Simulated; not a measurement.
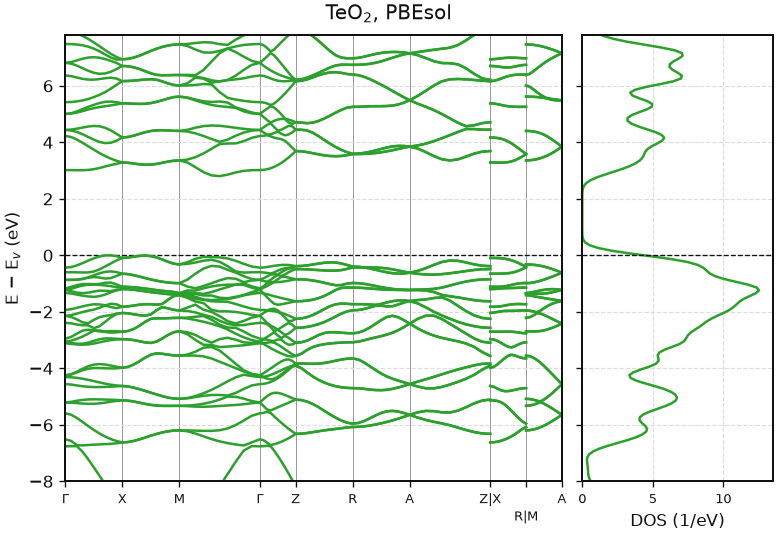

Band structure and density of states. Energies are counted from the top of the valence band. The DOS curve is built from the levels of the k mesh with Gaussians 0.55 eV wide, which also blur the band edges; ripples of that width can come from the mesh.

The material is TeO₂, space group P4_12_12 (No. 92), 12 atoms in the cell; a = 4.796 Å, c = 7.626 Å (tetragonal axes).

Level of theory: PBEsol, built-in PAW, no spin polarisation, no spin-orbit coupling, 6×6×4 k mesh, 420 eV cutoff, Fermi-Dirac smearing of 0.05 eV.

Question: Is there a gap? Give its size, its kind and where the band edges lie.

Answer: The bands leave a gap. The gap along this path is 2.80 eV and indirect, from the valence-band top between Γ and X to the conduction-band bottom between M and Γ; the smallest direct gap is 2.88 eV, between M and Γ. At X the top valence band lies only 0.09 eV lower.

Question: Where is the tallest peak of the filled states in the window?

Answer: Within the window shown, the tallest peak of the filled states lies 1.2 eV under the valence-band top, at about 13 states per eV and cell.

Question: How much do the top valence band and the lowest conduction band disperse along the path?

Answer: The top valence band spans 0.6 eV and the lowest conduction band 1.0 eV.

Spin-orbit coupling is left out, which matters for Te. The PAW data sets were made with another functional. LDA, GGA and most meta-GGA functionals understate gaps.

Timing: the PBEsol band structure behind this (12 atoms in its input) needed 84 s (wall time) on 4 threads of Arm Neoverse V1. Command: `dft run input.yaml --threads 4 --pin off --max-ram 11264MiB --backend cpu --events-out ev --progress --plain --runs-dir out`. The host was shared, so the time is rough. The program was a development build.
